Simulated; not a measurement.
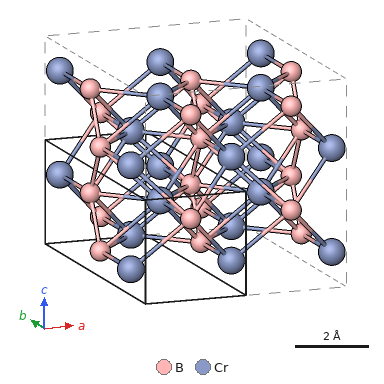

Crystal structure, ball-and-stick style, seen slightly off an axis. A 2×1×2 array of cells is drawn; the conventional unit cell has the solid edges.

What is this?

The stoichiometry is CrB. Space group Cmcm (No. 63), lattice base-centred orthorhombic. The cell comprises 4 formula units: 4 Cr, 4 B. B is linked to seven Cr and two B (about 2.1 to 2.4 Å to Cr, 1.7 Å to B). About every Cr there are seven B at about 2.1 to 2.4 Å. Some metal-metal contacts may not be counted. The bonds build a three-dimensional framework.

Provenance: a structure as deposited in the Crystallography Open Database. Earlier steps of the study may have refined or changed the cell and positions. A calculation with the program used it as input.

At this level of theory the cell isn't at rest (stretched, at -15 GPa and forces up to 2.1 eV/Å), so its distances can differ from those at equilibrium, the more so the softer the solid.

Cost: the run behind this (4 atoms in its input) took 8.1 s (wall time) on 4 threads of Arm Neoverse V1, with a peak memory of 0.38 GiB. The host was shared, and the program was a development build.
